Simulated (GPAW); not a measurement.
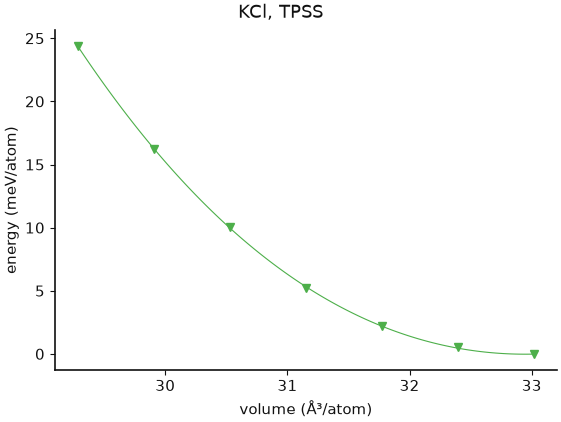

The picture above shows the energy against volume for KCl, space group Fm-3m (No. 225).

Cell as given: a = 4.450 Å, b = 4.450 Å, c = 4.450 Å, α = 60.00°, β = 60.00°, γ = 60.00°; 2 atoms.

Computed with GPAW 26.7.0: PAW DFT in plane waves, on a grid or in atomic orbitals, no spin polarisation; energies at scaled volumes of the given cell, shape and fractions fixed, counted from the fit's minimum, third-order Birch-Murnaghan fit. Level: TPSS.

k mesh 7×7×7; occupations Fermi–Dirac; smearing width 0.05 eV; potentials GPAW PAW data sets (gpaw data 1.2.1); wave cutoff 600 eV; program settings basis pw.

This calculation gives: equilibrium volume 32.95 Å³/atom and bulk modulus 16.1 GPa.

Now the level changes from TPSS to HSE06. The second calculation uses wave cutoff 450 eV and k mesh 3×3×3. How do these quantities change?

The equilibrium volume falls from 32.95 to 31.81 Å³/atom (−3.5 %) and the bulk modulus hardly changes (16.1 and 16.2 GPa).

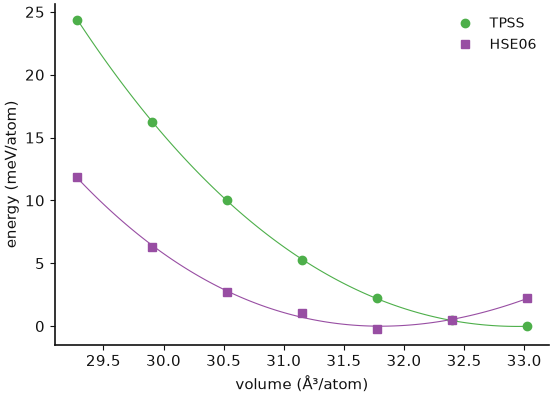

The two results together.

For TPSS, limits of the calculation: the fit and the printed pressures don't fully agree, or the minimum lies near the end of the range.

For HSE06, limits of the calculation: coarse k mesh.

V0 and the bulk modulus come from third-order Birch–Murnaghan fits.

Wall times with 2 atoms in the input: TPSS equation of state, 6.2 min on one thread of Intel Xeon 6975P-C (Granite Rapids); HSE06 equation of state, 12 min on 4 MPI ranks of Arm Neoverse V2. Each time covers all that its run computed. The hosts were shared with other jobs.
